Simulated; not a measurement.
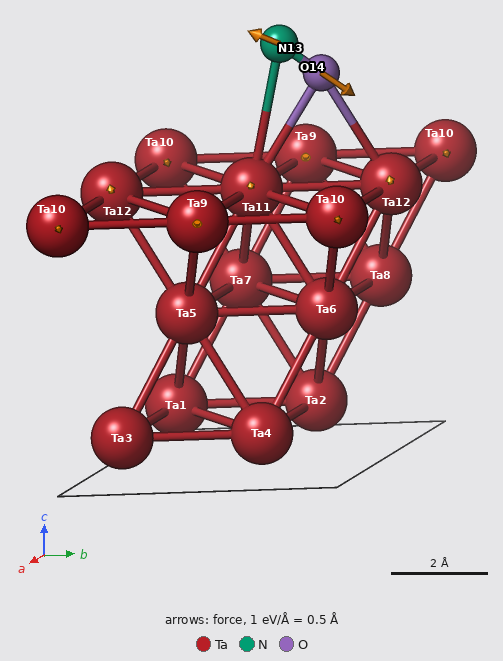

Starting geometry of a slab of composition Ta12NO (cut from the Fm-3m phase) with the computed forces as orange arrows. The picture is a ball-and-stick view of the cell of the calculation, outlined in the plane, without the vacuum, seen slightly off an axis.

Case: 1 NO a cell, tilted, over a bridge Ta-Ta site. The slab is the (1 1 1) face of Ta with NO on it. 4 atoms are held fixed.

These are results of DFT PBE+D3(BJ), scalar-relativistic, plane waves, PAW, not measurements. Settings: plane-wave cutoff 420 eV; k-point mesh 4 × 4 × 1; occupations gaussian; smearing width 0.1 eV; collinear spin; dipole correction; atoms relaxed in a fixed cell; force threshold 0.04 eV/Å; at most 100 steps.

Q: What follows when this structure is relaxed?

A: It isn't relaxed: the largest force vector, on O14, is 1.83 eV/Å. The final displacements have little in common with the starting forces (cosine between the two patterns 0.04). The atom that moves furthest is N13 (2.84 Å at 39° to the normal (−c side)). By element the largest moves are N 2.84 Å, O 2.10 Å, Ta 0.99 Å. The cell doesn't change. Some distances before and after: Ta10–N13 4.643 → 1.985 Å, Ta9–N13 4.266 → 1.975 Å, N13–O14 1.160 → 2.967 Å, Ta10–O14 3.551 → 2.084 Å. New near contacts form, among them: Ta10–N13 (4.64 → 1.99 Å), Ta10–O14 (3.55 → 2.08 Å), Ta9–N13 (4.27 → 1.98 Å). Near contacts open, among them: N13–O14 (1.16 → 2.97 Å). Bond angles that change, for instance: Ta11–O14–Ta12 62.0° → 95.5°. After 29 geometry steps the energy has fallen by 9.933 eV per cell of the calculation. The largest force component left free by the constraints goes from 1.2 to 0.013 eV/Å. The program noted that the starting moments weren't kept.

Limits of the set-up: the periodic images lie only 5.9 Å apart, so the values are limited by the cell's size.

Run time: the PBE+D3(BJ) relaxation behind this (14 atoms in its input) took 34 min of wall time on 4 threads of Arm Neoverse V1, with a peak memory of 2.4 GiB. Command: `dft run input.yaml --threads 4 --pin off --max-ram 10240MiB --backend cpu --events-out ev --progress --plain --runs-dir out`. The host was shared, so the time is rough. The program was a development build.
